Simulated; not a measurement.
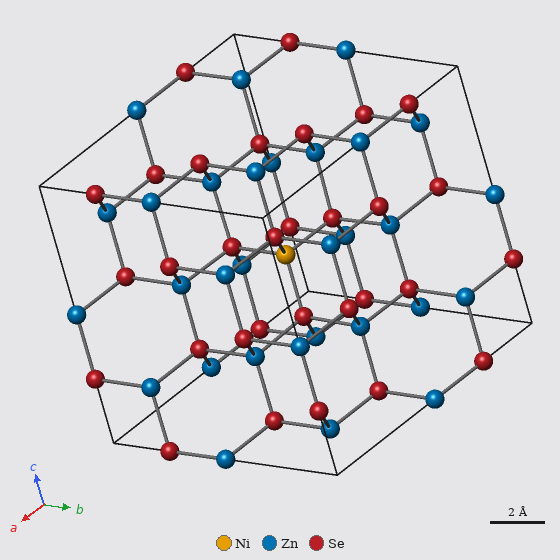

View from a general direction, drawn as a ball-and-stick model. One supercell is framed, with atoms on its boundary repeated. The host is ZnSe, in a cell of 32 sites, and the cell carries a charge of +1.

Spot the defect.

Answer. Nickel on a zinc site (a substitutional impurity). It is bonded to four Se in a tetrahedral arrangement at about 2.4 Å.

Level of theory and settings: unnamed code, DFT PBE, scalar-relativistic, plane waves, PAW, cutoff 420 eV, a 2×2×2 k-point grid, Gaussian smearing of 0.01 eV, collinear spins.

Is a magnetic moment found?

Answer. Yes, 3.0 μB in the cell.

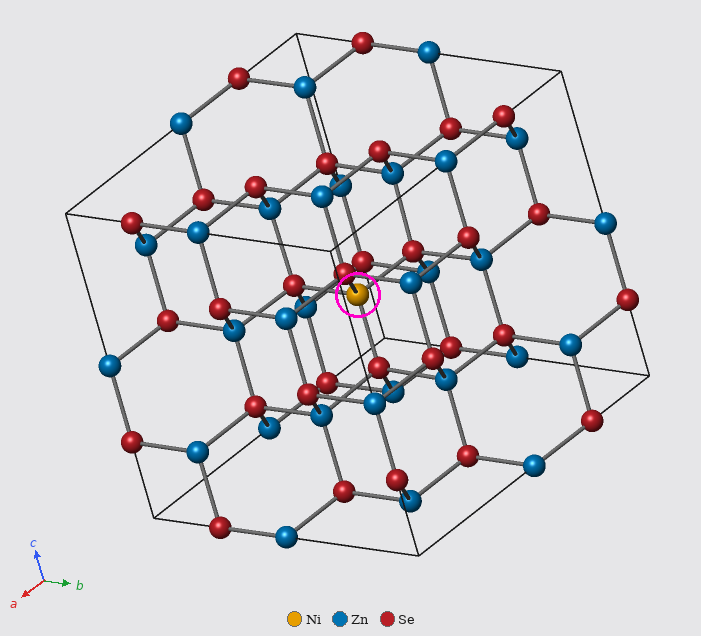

The same cell with a ring at the defect's site.

The atoms were relaxed in the host's cell with the program, DFT PBE, scalar-relativistic, plane waves, PAW.

The PBE relaxation behind this (32 atoms in its input) needed 70 s of wall time on 4 threads of AMD EPYC 9R45 (Zen 5), with a peak memory of 4.4 GiB. The machine was shared with other jobs. The program was a development build.
